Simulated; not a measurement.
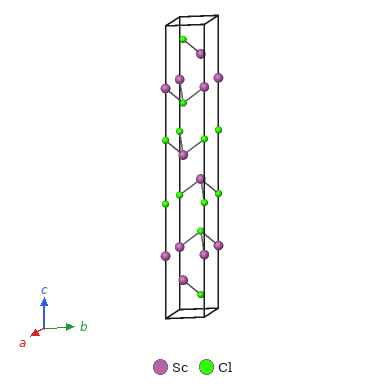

System: ScCl, space group R-3m (No. 166). The picture shows the conventional cell.

The given structure:
```xyz
4
Lattice="1.7365 1.0026 8.9033 -1.7365 1.0026 8.9033 0.0000 -2.0051 8.9033" Properties=species:S:1:pos:R:3 pbc="T T T"
Sc    0.0000    0.0000    5.7079
Sc    0.0000    0.0001   21.0020
Cl    0.0000    0.0000   10.4543
Cl    0.0000    0.0001   16.2556
```

Calculation: periodic Kohn-Sham DFT of a crystal at fixed atoms, scaled to the stated factor times the given cell; pressure positive in compression. Level: PBEsol.

method frozen-core PAW; relativity scalar; k mesh 10×10×10; occupations Fermi–Dirac; smearing width 0.02 eV; wave cutoff 420 eV; PAW set soft_2.

V(given) is 23.25 Å³/atom.

Predict the pressure and largest field gradient Vzz against V/V(given). The V/V(given) takes the values 0.94, 0.98, 1.01, 1.04.

The pressure falls from 2.034 GPa at V/V(given) 0.94 to −3.575 GPa at 1.04, and changes sign near 0.97. The largest field gradient Vzz rises from −1.929 1e21 V/m² at V/V(given) 0.94 to −1.735 1e21 V/m² at 1.04.

| V/V(given) | pressure (GPa) | largest field gradient Vzz (1e21 V/m²) |
| --- | --- | --- |
| 0.94 | 2.034 | −1.929 |
| 0.98 | −0.561 | −1.847 |
| 1.01 | −2.186 | −1.789 |
| 1.04 | −3.575 | −1.735 |

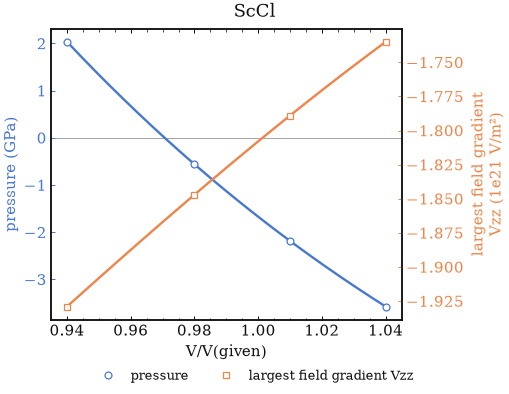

Limits of the calculation: PAW files made with PBE; no gap: field gradients move with the k mesh; the atomic fractions, and in a volume scan the shape, are frozen while scaling, which makes layered, chain and framework solids too stiff.

Timing: 4 timed runs behind this (inputs of 4 atoms) needed 15 to 22 s of wall time each, on one thread of Intel Xeon Platinum 8259CL (Skylake/Cascade Lake). Launch command: `dft run input.yaml --threads 1 --pin off --max-ram 4096MiB --backend cpu --events-out ev --progress --plain --runs-dir out`. The hosts were shared, and the program was a development build.
